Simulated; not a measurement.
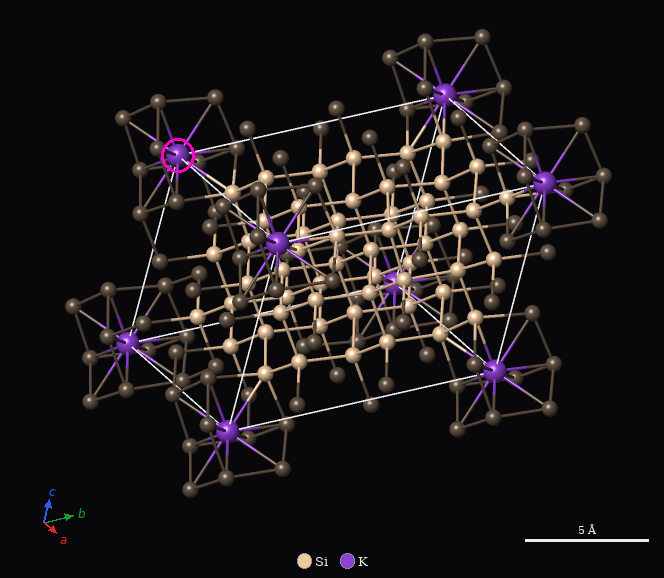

We look at a ball-and-stick model of the crystal slightly off an axis. The simulation cell is outlined; an atom on or near a face, edge or corner is repeated at each equivalent position. Bonds that leave the box are completed with the atoms at their other ends, in fainter colours.

The bonds drawn are K–Si up to 4.08 Å, Si–Si up to 2.58 Å (cut-off distances).

The composition is KSi54.

> Describe the connectivity.

The bonds build a three-dimensional framework.

> What element is marked by the ring, and how is it coordinated?

It is the only potassium atom in the cell, bonded to ten Si at about 2.6 to 2.8 Å.

> What coordination do the elements have?

The bond counts per atom are Si 4 to 5 (mean 4.2).

The cell started as a structure listed in the Materials Project, repeated into a supercell with a point defect put in. Later steps of the study changed the cell or its atoms. The atoms were relaxed in a fixed cell with DFT PBE, scalar-relativistic, plane waves, PAW.

Timing: the PBE relaxation behind this (55 atoms in its input) took 62 s of wall time on 8 threads of Intel Xeon Platinum 8259CL (Skylake/Cascade Lake), with a peak memory of 7.6 GiB. The host was shared with other jobs. The program was a development build.
